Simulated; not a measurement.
## Zr$_{16}$CuSe$_{48}$: single-point calculation (part 2 of 2)

Zr$_{16}$CuSe$_{48}$ (defect cell, 65 atoms in the cell); DFT PBE, scalar-relativistic, plane waves, PAW, spin-polarised; cutoff 420 eV, 1×1×1 k-mesh, Gaussian smearing of 0.05 eV, collinear spins. The structure derives from an entry of the Crystallography Open Database.

## Output, continued
```
  k-point 0 ↑: bands = ["-102.7446", "-60.2166", "-60.1314", "-60.0516", "-39.4911", "-39.4188", "-39.4121", "-39.4084", "-39.4056", "-39.4027", ... 378 levels left out ..., "5.7726", "5.8071", "5.8730", "5.9381", "5.9574", "5.9907", "6.0369", "6.0749", "6.1424", "6.1623", "6.1805", "6.2141", "6.2671", "6.3252", "6.3609", "6.4171", "6.4426", "6.5284", "6.5562", "6.6083", "6.6802", "6.6970", "6.7757", "6.7887", "6.7978", "6.8508", "6.9007", "6.9414", "6.9789",
      "6.9875", "6.9996", "7.0796", "7.1234", "7.1542", "7.1983", "7.2242", "7.2412", "7.2543", "7.2863", "7.3022", "7.3713", "7.3775", "7.4414", "7.4614", "7.4838", "7.5244", "7.5266", "7.6135", "7.6414", "7.7132", "7.7488", "7.7629", "7.7810", "7.8104", "7.8392", "7.8399", "7.8572", "7.8942", "7.9277", "7.9424", "7.9615", "7.9862", "8.0454", "8.0834", "8.1388", "8.1642", "8.1782", "8.2442", "8.2633",
      "8.2791", "8.3275", "8.3485", "8.3726", "8.4114", "8.4351", "8.4542", "8.4791", "8.5138", "8.5198", "8.5696", "8.6087", "8.6419", "8.6786", "8.7013", "8.7275", "8.7396", "8.8299", "8.8415", "8.8703", "8.9384", "8.9569", "8.9659", "9.0157", "9.0207", "9.0746", "9.0909", "9.2309", "9.3347", "9.3773", "9.4282", "9.5777", "9.8877", "10.0835", "10.1341", "10.2218", "10.5279", "10.8895", "10.9843", "11.2082",
      "11.4923", "11.5829", "11.6284", "11.6664", "11.6723", "11.7372", "11.7484", "11.7588", "11.7844", "11.8136", "11.8327", "11.8658", "11.9023", "11.9234", "11.9871", "12.0054", "12.0140", "12.0455", "12.0676", "12.0846", "12.1878", "12.2182", "12.2342", "12.2526", "12.2741", "12.2910", "12.4159", "12.5129", "12.5537", "12.5637", "12.5733", "12.5889", "12.6175", "12.6346", "12.6387", "12.6452", "12.6641", "12.7185", "12.7806", "12.8130",
      "12.8691", "12.9079", "12.9118", "12.9290", "12.9615", "13.0024", "13.0221", "13.0554", "13.0621", "13.0821", "13.0983", "13.1744", "13.1945", "13.2573", "13.3001", "13.3251", "13.3514", "13.3729", "13.4081", "13.4688", "13.5212", "13.5889", "13.6146", "13.6790", "13.6915", "13.7340", "13.7388", "13.7722", "13.8820", "13.9902", "14.0222", "14.1115", "14.1351", "14.1527", "14.1856", "14.2156", "14.2443", "14.2557", "14.2844", "14.3065",
      "14.3177", "14.3953", "14.4161", "14.4222", "14.4691", "14.4811", "14.5501", "14.7167", "14.7404", "14.9395", "15.2429"]
  k-point 0 ↓: bands = ["-102.7446", "-60.2165", "-60.1313", "-60.0516", "-39.4911", "-39.4188", "-39.4121", "-39.4084", "-39.4056", "-39.4027", ... 378 levels left out ..., "5.7726", "5.8071", "5.8730", "5.9382", "5.9574", "5.9908", "6.0369", "6.0750", "6.1424", "6.1623", "6.1806", "6.2141", "6.2672", "6.3252", "6.3609", "6.4171", "6.4427", "6.5284", "6.5562", "6.6083", "6.6802", "6.6970", "6.7757", "6.7887", "6.7978", "6.8509", "6.9007", "6.9414", "6.9789",
      "6.9876", "6.9996", "7.0797", "7.1234", "7.1543", "7.1983", "7.2242", "7.2412", "7.2543", "7.2863", "7.3022", "7.3714", "7.3775", "7.4414", "7.4614", "7.4838", "7.5245", "7.5266", "7.6135", "7.6414", "7.7132", "7.7489", "7.7629", "7.7811", "7.8104", "7.8392", "7.8399", "7.8573", "7.8943", "7.9278", "7.9424", "7.9616", "7.9863", "8.0455", "8.0834", "8.1389", "8.1643", "8.1782", "8.2443", "8.2633",
      "8.2791", "8.3275", "8.3486", "8.3726", "8.4115", "8.4352", "8.4543", "8.4791", "8.5139", "8.5198", "8.5696", "8.6087", "8.6419", "8.6786", "8.7013", "8.7275", "8.7396", "8.8299", "8.8415", "8.8704", "8.9385", "8.9570", "8.9660", "9.0157", "9.0207", "9.0746", "9.0909", "9.2309", "9.3348", "9.3774", "9.4282", "9.5777", "9.8878", "10.0835", "10.1341", "10.2218", "10.5279", "10.8895", "10.9843", "11.2082",
      "11.4923", "11.5829", "11.6284", "11.6664", "11.6723", "11.7372", "11.7484", "11.7588", "11.7844", "11.8136", "11.8327", "11.8658", "11.9023", "11.9234", "11.9871", "12.0054", "12.0140", "12.0455", "12.0676", "12.0846", "12.1878", "12.2182", "12.2342", "12.2526", "12.2741", "12.2910", "12.4159", "12.5129", "12.5537", "12.5637", "12.5733", "12.5889", "12.6175", "12.6346", "12.6387", "12.6452", "12.6641", "12.7185", "12.7806", "12.8130",
      "12.8691", "12.9079", "12.9119", "12.9290", "12.9615", "13.0024", "13.0221", "13.0554", "13.0621", "13.0821", "13.0983", "13.1744", "13.1945", "13.2573", "13.3001", "13.3251", "13.3514", "13.3729", "13.4081", "13.4688", "13.5212", "13.5889", "13.6146", "13.6790", "13.6915", "13.7340", "13.7388", "13.7722", "13.8820", "13.9902", "14.0222", "14.1116", "14.1351", "14.1528", "14.1856", "14.2156", "14.2443", "14.2557", "14.2844", "14.3066",
      "14.3177", "14.3953", "14.4161", "14.4222", "14.4692", "14.4812", "14.5501", "14.7167", "14.7404", "14.9395", "15.2429"]
--- Löwdin populations: 65 sites ---
  site symbol       q [e]    m [muB]
     0     Zr     11.3509    -0.0000
     1     Zr     11.3572    -0.0000
     2     Zr     11.3502    -0.0000
     3     Zr     11.3529    -0.0000
     4     Zr     11.3598    -0.0000
     5     Zr     11.3510    -0.0000
     6     Zr     11.3570    -0.0000
     7     Zr     11.3562    -0.0000
     8     Zr     11.3565    -0.0000
     9     Zr     11.3638    -0.0000
    10     Zr     11.3647    -0.0000
    11     Zr     11.3567    -0.0000
    12     Zr     11.3820    -0.0000
    13     Zr     11.3651    -0.0000
    14     Zr     11.3643    -0.0000
    15     Zr     11.3556    -0.0000
    16     Se     16.2972     0.0001
    17     Se     16.2977     0.0001
    18     Se     16.2963     0.0001
    19     Se     16.2978     0.0001
    20     Se     16.3537     0.0001
    21     Se     16.2991     0.0001
    22     Se     16.3529     0.0001
    23     Se     16.2986     0.0001
    24     Se     16.3116     0.0001
    25     Se     16.3336     0.0001
    26     Se     16.3312     0.0001
    27     Se     16.3131     0.0001
    28     Se     16.3287     0.0001
    29     Se     16.3337     0.0001
    30     Se     16.3312     0.0001
    31     Se     16.3283     0.0001
    32     Se     16.0619     0.0000
    33     Se     16.0674     0.0000
    34     Se     16.0594     0.0000
    35     Se     16.0622     0.0000
    36     Se     16.0598     0.0000
    37     Se     16.0661     0.0000
    38     Se     16.0666     0.0000
    39     Se     16.0690     0.0000
    40     Se     16.1543     0.0000
    41     Se     16.0571     0.0000
    42     Se     16.0673     0.0000
    43     Se     16.1574     0.0000
    44     Se     16.2401     0.0000
    45     Se     16.0600     0.0000
    46     Se     16.0672     0.0000
    47     Se     16.1238     0.0000
    48     Se     16.0649     0.0000
    49     Se     16.0654     0.0000
    50     Se     16.0643     0.0000
    51     Se     16.0699     0.0000
    52     Se     16.0662     0.0000
    53     Se     16.0729     0.0000
    54     Se     16.0641     0.0000
    55     Se     16.0699     0.0000
    56     Se     16.1500     0.0000
    57     Se     16.0775     0.0000
    58     Se     16.0770     0.0000
    59     Se     16.1466     0.0000
    60     Se     16.1142     0.0000
    61     Se     16.0759     0.0000
    62     Se     16.0775     0.0000
    63     Se     16.2521     0.0000
    64     Cu     18.3220     0.0000
  spilling = 0.002943 (of n_electrons = 979.000000)
--- Bader charges: 65 sites ---
  site symbol  charge [e]  shift [e]    m [muB]
     0     Zr      1.8387     0.0007     0.0000
     1     Zr      1.8343     0.0006     0.0000
     2     Zr      1.8394     0.0007     0.0000
     3     Zr      1.8381     0.0007     0.0000
     4     Zr      1.8324     0.0006     0.0000
     5     Zr      1.8390     0.0007     0.0000
     6     Zr      1.8340     0.0006     0.0000
     7     Zr      1.8344     0.0006     0.0000
     8     Zr      1.8348     0.0007     0.0000
     9     Zr      1.8336     0.0008     0.0000
    10     Zr      1.8289     0.0008     0.0000
    11     Zr      1.8366     0.0007     0.0000
    12     Zr      1.8153     0.0006     0.0000
    13     Zr      1.8343     0.0008     0.0000
    14     Zr      1.8292     0.0008     0.0000
    15     Zr      1.8374     0.0007     0.0000
    16     Se     -0.9270     0.0003     0.0001
    17     Se     -0.9357     0.0003     0.0001
    18     Se     -0.9275     0.0003     0.0001
    19     Se     -0.9351     0.0003     0.0001
    20     Se     -0.9028     0.0002     0.0001
    21     Se     -0.9362     0.0003     0.0001
    22     Se     -0.9044     0.0002     0.0001
    23     Se     -0.9347     0.0003     0.0001
    24     Se     -0.9411     0.0002     0.0001
    25     Se     -0.9258     0.0002     0.0001
    26     Se     -0.9263     0.0002     0.0001
    27     Se     -0.9427     0.0002     0.0001
    28     Se     -0.9603     0.0002     0.0001
    29     Se     -0.9264     0.0002     0.0001
    30     Se     -0.9278     0.0002     0.0001
    31     Se     -0.9596     0.0002     0.0001
    32     Se     -0.4376     0.0003     0.0000
    33     Se     -0.4349     0.0002     0.0000
    34     Se     -0.4340     0.0002     0.0000
    35     Se     -0.4341     0.0003     0.0000
    36     Se     -0.4316     0.0002     0.0000
    37     Se     -0.4363     0.0003     0.0000
    38     Se     -0.4353     0.0002     0.0000
    39     Se     -0.4371     0.0002     0.0000
    40     Se     -0.5273     0.0002     0.0000
    41     Se     -0.4342     0.0003     0.0000
    42     Se     -0.4390     0.0003     0.0000
    43     Se     -0.5403     0.0003     0.0000
    44     Se     -0.5592     0.0005     0.0000
    45     Se     -0.4344     0.0003     0.0000
    46     Se     -0.4390     0.0003     0.0000
    47     Se     -0.4894     0.0002     0.0000
    48     Se     -0.4351     0.0002     0.0000
    49     Se     -0.4347     0.0002     0.0000
    50     Se     -0.4382     0.0002     0.0000
    51     Se     -0.4345     0.0002     0.0000
    52     Se     -0.4339     0.0002     0.0000
    53     Se     -0.4381     0.0002     0.0000
    54     Se     -0.4333     0.0002     0.0000
    55     Se     -0.4372     0.0002     0.0000
    56     Se     -0.5433     0.0003     0.0000
    57     Se     -0.4339     0.0002     0.0000
    58     Se     -0.4345     0.0002     0.0000
    59     Se     -0.5285     0.0002     0.0000
    60     Se     -0.4887     0.0002     0.0000
    61     Se     -0.4341     0.0002     0.0000
    62     Se     -0.4342     0.0002     0.0000
    63     Se     -0.5790     0.0006     0.0000
    64     Cu      0.2779     0.0010     0.0000
  estimated error of the sums over rays = 6.4e-4 e
```

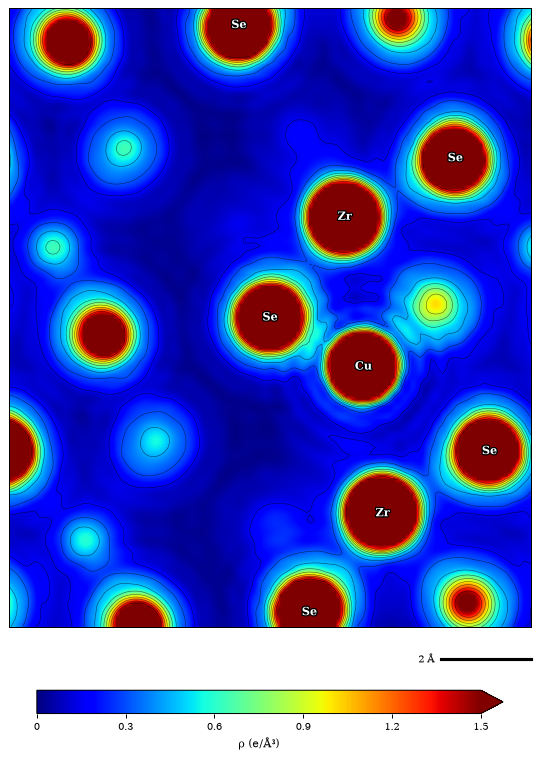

Fig. 1: Valence charge density (pseudo) on the (010) plane of the calculation cell. Cu–Se (2.35 Å): ρ is about 0.52 e/Å³ halfway, with its minimum of 0.44 e/Å³ about 1.1 Å from Cu. Zr–Se (2.76 Å): the density is about 0.35 e/Å³ at the midpoint. Away from the nuclei the density in this plane falls to 0.006 e/Å³ at its lowest. In a PAW calculation such maps are meaningful between the atoms, not at the nuclei.

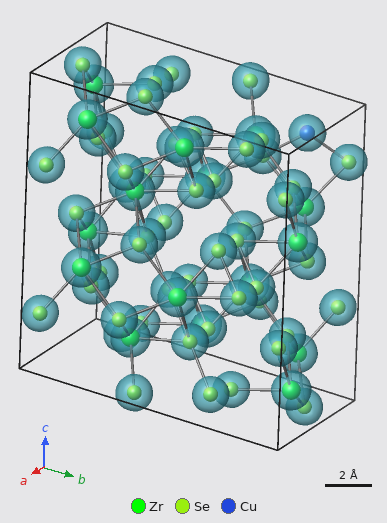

Fig. 2: Isosurface of the valence electron density at 1 e/Å³ (cyan), seen slightly off an axis. Sticks mark near contacts. The outline is the calculation cell. At this value the density breaks into separate islands; it holds about 70 % of the electrons treated as valence (semicore included). It is pinched off along the Cu–Se (2.29 Å), Se–Se (2.37 Å), Zr–Se (2.71 Å) and Cu–Se (2.35 Å) contacts. On the grid the lowest density along these lines, outside the cores, is 0.48 e/Å³ (Cu–Se, 2.29 Å), 0.62 e/Å³ (Se–Se, 2.37 Å), 0.36 e/Å³ (Zr–Se, 2.71 Å) and 0.44 e/Å³ (Cu–Se, 2.35 Å).

This output came from the following input.

## The input
```yaml
crystal:
  lattice:
    - [-4.181479, 3.7488, -9.363635]
    - [-6.640321, 3.7488, 9.363635]
    - [10.8218, 7.4976, 0.0]
  atoms:
    - { symbol: Zr, position: [0.6621017229, 0.3238210423, 0.137286942] }
    - { symbol: Zr, position: [0.1540149031, 0.8192544931, 0.135427147] }
    - { symbol: Zr, position: [0.9078936367, 0.5688922313, 0.3825485931] }
    - { symbol: Zr, position: [0.4143405489, 0.0747346089, 0.385553684] }
    - { symbol: Zr, position: [0.1624292779, 0.8279929253, 0.6330570273] }
    - { symbol: Zr, position: [0.659624195, 0.3200552748, 0.6307901906] }
    - { symbol: Zr, position: [0.4096485643, 0.0752173406, 0.8801862969] }
    - { symbol: Zr, position: [0.9068529087, 0.5730526565, 0.8888963586] }
    - { symbol: Zr, position: [0.8424692682, 0.1776961739, 0.363952263] }
    - { symbol: Zr, position: [0.3415480047, 0.6787818515, 0.3641176915] }
    - { symbol: Zr, position: [0.0935538103, 0.4238867569, 0.6114764908] }
    - { symbol: Zr, position: [0.5890432293, 0.929493961, 0.6140242621] }
    - { symbol: Zr, position: [0.3384118824, 0.6802688903, 0.8641946491] }
    - { symbol: Zr, position: [0.8403712671, 0.1795110749, 0.8642054895] }
    - { symbol: Zr, position: [0.596758217, 0.927655953, 0.1148838232] }
    - { symbol: Zr, position: [0.089682591, 0.4303864479, 0.1147957999] }
    - { symbol: Se, position: [0.5975417131, 0.1472933473, 0.2518863377] }
    - { symbol: Se, position: [0.0969658712, 0.6508118035, 0.2553610834] }
    - { symbol: Se, position: [0.848854646, 0.3984091654, 0.5029783157] }
    - { symbol: Se, position: [0.3447139254, 0.8985680495, 0.5006692867] }
    - { symbol: Se, position: [0.0840326259, 0.6386196866, 0.7420719883], spin: 0.2 }
    - { symbol: Se, position: [0.5969265234, 0.1515950445, 0.7533961391] }
    - { symbol: Se, position: [0.3555991488, 0.9107678117, 0.0141001085], spin: 0.2 }
    - { symbol: Se, position: [0.8432236328, 0.3980607759, 0.0024138197] }
    - { symbol: Se, position: [0.9080651027, 0.3485637954, 0.2454932456] }
    - { symbol: Se, position: [0.4070112107, 0.8500451887, 0.2443617168] }
    - { symbol: Se, position: [0.1577519675, 0.6009492613, 0.4955727138] }
    - { symbol: Se, position: [0.6592380988, 0.0987741233, 0.4946110991] }
    - { symbol: Se, position: [0.4051846121, 0.8505644395, 0.7455955612], spin: 0.2 }
    - { symbol: Se, position: [0.9077741169, 0.3515088743, 0.7455461578] }
    - { symbol: Se, position: [0.6563019668, 0.1003464417, 0.9947647948] }
    - { symbol: Se, position: [0.1556755876, 0.6008621044, 0.9950288917] }
    - { symbol: Se, position: [0.8695029637, 0.0341342183, 0.1737738748] }
    - { symbol: Se, position: [0.3653721126, 0.5342040048, 0.1741343074] }
    - { symbol: Se, position: [0.1189243561, 0.2817047949, 0.4229527756] }
    - { symbol: Se, position: [0.6156140376, 0.7850722997, 0.4247069003] }
    - { symbol: Se, position: [0.367440835, 0.536065357, 0.6750369401] }
    - { symbol: Se, position: [0.8636466, 0.0349755328, 0.6741625202] }
    - { symbol: Se, position: [0.6143981485, 0.7826820375, 0.9221219391] }
    - { symbol: Se, position: [0.1148293559, 0.2866669466, 0.9244640457] }
    - { symbol: Se, position: [0.6328688795, 0.4559151969, 0.3315735492] }
    - { symbol: Se, position: [0.1394231896, 0.9637791245, 0.3279818459] }
    - { symbol: Se, position: [0.8883960801, 0.7135669561, 0.5753821531] }
    - { symbol: Se, position: [0.3856415173, 0.2101276564, 0.5772887227] }
    - { symbol: Se, position: [0.1282128557, 0.9809068662, 0.8212157855] }
    - { symbol: Se, position: [0.6340329087, 0.4599813289, 0.8231371061] }
    - { symbol: Se, position: [0.3871111763, 0.2123418168, 0.0742540141] }
    - { symbol: Se, position: [0.8791744688, 0.7005188552, 0.0862219951] }
    - { symbol: Se, position: [0.7612259416, 0.9206990668, 0.2828329901] }
    - { symbol: Se, position: [0.2552311951, 0.4230838301, 0.283466548] }
    - { symbol: Se, position: [0.0091399123, 0.1697345602, 0.5323927164] }
    - { symbol: Se, position: [0.5069489772, 0.6731142453, 0.5340084132] }
    - { symbol: Se, position: [0.2590653319, 0.4239915291, 0.7843928931] }
    - { symbol: Se, position: [0.7544617411, 0.9234205518, 0.7838321688] }
    - { symbol: Se, position: [0.5050651664, 0.6713238229, 0.0318132214] }
    - { symbol: Se, position: [0.0060785063, 0.1746754588, 0.0340393314] }
    - { symbol: Se, position: [0.7550471721, 0.5788800783, 0.2091112971] }
    - { symbol: Se, position: [0.2403263467, 0.0765061255, 0.2168689664] }
    - { symbol: Se, position: [0.9883692321, 0.8267744517, 0.4642788564] }
    - { symbol: Se, position: [0.5100452199, 0.3311654164, 0.4551224654] }
    - { symbol: Se, position: [0.2650655964, 0.0849156408, 0.700452029] }
    - { symbol: Se, position: [0.741268573, 0.5774290359, 0.7174392902] }
    - { symbol: Se, position: [0.4920920306, 0.331252292, 0.9686283739] }
    - { symbol: Se, position: [0.9831615285, 0.8335647683, 0.9682562865] }
    - { symbol: Cu, position: [0.1585462878, 0.8262395306, 0.8824036291], spin: 0.2 }
magnetization:
  spin_polarized: true
basis:
  ecutwfc: 420
  fft_grid_basis: typed
kpoints:
  mp_grid: { grid: [1, 1, 1] }
hamiltonian:
  xc: pbe
  pseudopotentials: { kind: paw }
scf:
  occupations: { method: gaussian, width: 0.05 }
output:
  forces: true
  stress: false
  eigenvalues: true
  bader: true
  write_density: true
  volumetric_format: npy
  populations: true
```

Run as:
```bash
dft run input.yaml --threads 8 --pin off --max-ram 16384MiB --backend cpu --events-out ev --progress --plain --runs-dir out
```

## Summary

```csv
quantity,value
outcome,converged
electrons treated,979
free energy,−336149.3976 eV
Fermi energy,9.888 eV
gap on the k-point mesh,none (metallic)
net moment of the cell,0.00 μB
integrated absolute moment,0.00 μB
largest force (length of the vector),0.020 eV/Å
hardware,"8 threads of Arm Neoverse V2, 24 GiB of memory available, shared host"
wall time,5.1 min (CPU time 40 min)
peak memory,4.5 GiB
```

## Notes

Warnings of the run: starting moments were lost or changed. The k-point mesh may be coarse for a cell of this size, so the results may not be converged.
